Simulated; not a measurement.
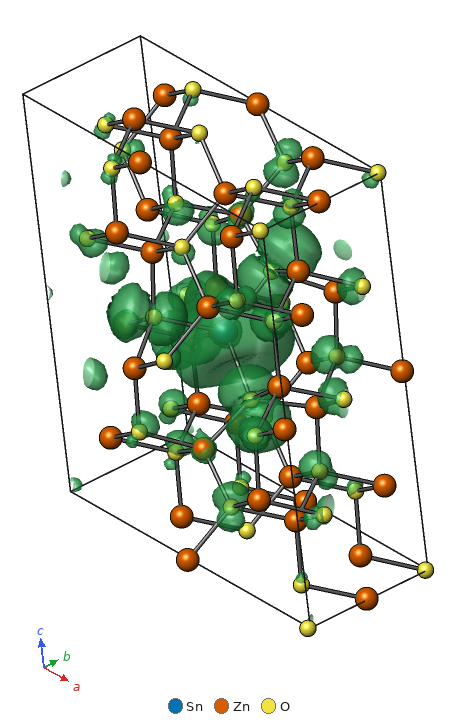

Figure 1: Sn on a zinc site in ZnO (64-site supercell, relaxed). Density of the Kohn–Sham states between −0.76 and −0.15 eV from the Fermi level (set midway between the highest filled and lowest empty level), scaled to one electron: green surface at 0.004 1/Å³, in the supercell (defect at the centre) seen slightly off an axis.

Host space group P4_2/mnm; k mesh 2×2×2, Gaussian smearing of 0.05 eV; spin-polarised. The host cell comes from a database of computed structures, not from a measurement. Periodic copies of the defect are only 8.5 Å apart, so its states may overlap. The defect started at one place with small seeded moments; other sites and spin states weren't tried.

Level of theory: DFT PBE, scalar-relativistic, plane waves, PAW.

Core electrons are frozen (PAW), so the fields are smoothed inside the atomic spheres.

Question: Describe this state.

Answer: The summed density of these states is localised: about 75 % of it stands above the even share that like atoms far from the site hold, and about 65 % lies on the five atoms within 2.2 Å of the site, out of 64. The largest shares are on the Sn atom at the site (20 %), two O atoms 2.1 Å from the site (25 % together) and two O atoms 2.2 Å from the site (15 % together).
Shares are sums over atomic cells sized by the Bader volumes.
Projected on a minimal set of atomic orbitals, a measure other than the cells, its character is O 2p (50 %), Sn 5s (25 %) and Zn 4s (10 %).
The window holds 1.8 one-electron states a cell.
The perfect supercell's gap on this k mesh is 0.8 eV (semilocal functionals narrow gaps, and a coarse mesh can miss the band edges).

Run times: 4 timed runs behind this (inputs of 64 atoms) needed 20 s to 5.7 min of wall time each, on 8 threads of Arm Neoverse V2. Launch command: `dft run input.yaml --threads 8 --pin off --max-ram 16384MiB --backend cpu --events-out ev --progress --plain --runs-dir out`. The machines were shared, and the program was a development build.
